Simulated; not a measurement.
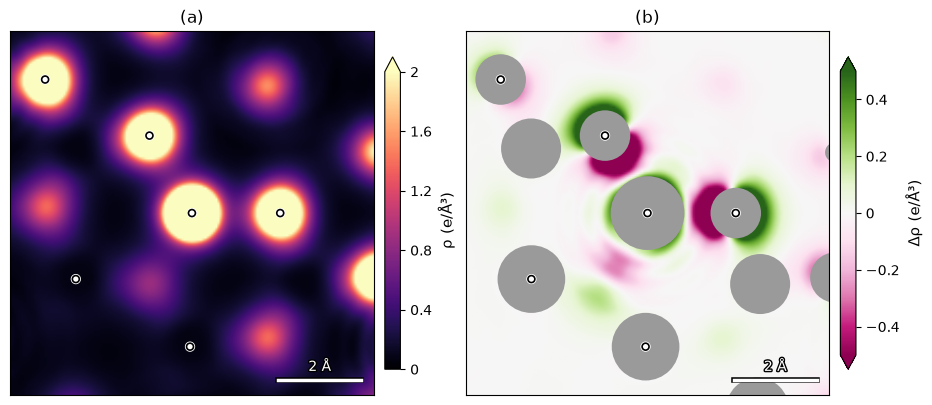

A point defect in Al3GaN4, in a 64-site supercell (relaxed): (a) valence pseudo-density and (b) its difference from the perfect crystal, on a plane through the defect site (centre) and two of its neighbours; periodic copies of the defect may show near the edges. Circles mark nuclei; grey discs cover the cores in (b).

Host space group P-43m; k mesh 2×2×2, Gaussian smearing of 0.05 eV; spin-polarised. The host cell comes from a database of computed structures, not from a measurement. Periodic copies of the defect are only 8.8 Å apart, so its states may overlap. The defect started at one place with small seeded moments; other sites and spin states weren't tried.

Computed with an electronic-structure code, DFT PBE, scalar-relativistic, plane waves, PAW.

Question: Which defect is it: Sb on a gallium site, a nitrogen vacancy or a gallium vacancy?

Answer: Sb on a gallium site: the site holds an atom whose density differs from that of its host twins. Counted by group (filled d shells left out), the cell holds 2 valence electrons more than the perfect one, and no moment.

Run times: 4.7 min (neutral defect) and 12 s (perfect supercell), on 8 threads of Arm Neoverse N1, with other jobs on the host.
